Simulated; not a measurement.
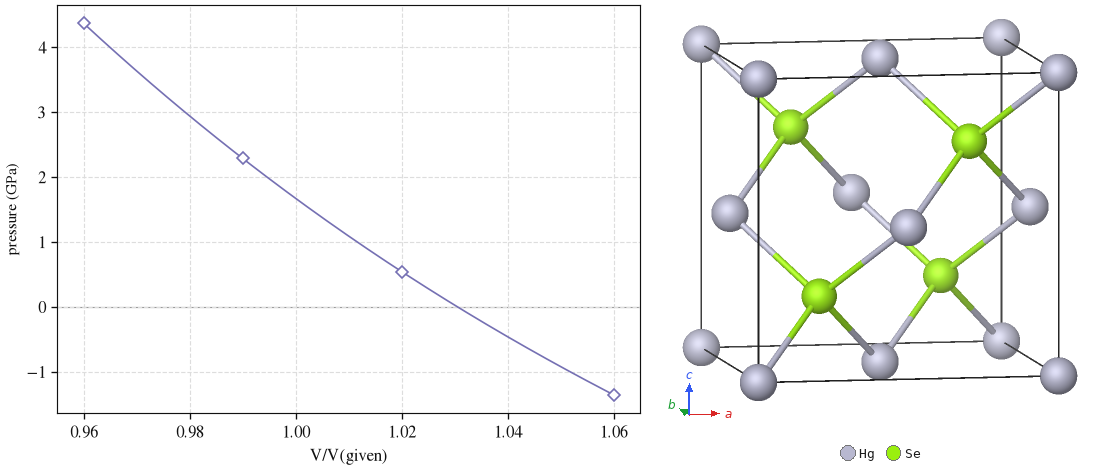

Method: periodic Kohn-Sham DFT of a crystal at fixed atoms, scaled to the stated factor times the given cell; pressure positive in compression. Level: PBEsol, no spin-orbit coupling.

```tsv
setting	value
method	frozen-core PAW
relativity	scalar
k mesh	9×9×9
occupations	Fermi–Dirac
smearing width	0.02 eV
wave cutoff	420 eV
PAW set	soft_2
```

Starting cell:
```
Hg Se
1.0
     0.00000    3.03600    3.03600
     3.03600    0.00000    3.03600
     3.03600    3.03600    0.00000
Hg Se
1 1
Direct
  0.00000 0.00000 0.00000
  0.75000 0.75000 0.75000
```

Figure. Pressure against V/V(given) for HgSe, space group F-43m (No. 216). The conventional cell is drawn beside the plot.

V(given) is 27.98 Å³/atom.

The pressure falls from 4.365 GPa at V/V(given) 0.96 to −1.357 GPa at 1.06, and changes sign near 1.03.

Caveats: PAW files made with PBE; no spin-orbit coupling on heavy atoms.

One of the inputs:
```
crystal:
  lattice:
    - [0.0, 3.0561065462, 3.0561065462]
    - [3.0561065462, 0.0, 3.0561065462]
    - [3.0561065462, 3.0561065462, 0.0]
  atoms:
    - { symbol: Hg, position: [0.0, 0.0, 0.0] }
    - { symbol: Se, position: [0.75, 0.75, 0.75] }
kpoints:
  mp_grid: { grid: [9, 9, 9] }
scf:
  occupations: { method: fermi_dirac, width: 0.02 }
hamiltonian:
  xc: pbesol
  pseudopotentials: { kind: paw }
output:
  forces: true
  stress: true
  eigenvalues: true
  efg: { contact_densities: true }
```

Command:
```bash
dft run input.yaml --threads 1 --pin off --max-ram 3072MiB --backend cpu --events-out ev --progress --plain --runs-dir out
```

Run times: 4 timed runs behind this (inputs of 2 atoms) took 3.2 to 4.7 s of wall time each, on one thread of Intel Xeon 6975P-C (Granite Rapids). The hosts were shared, so the times are rough. The program was a development build.
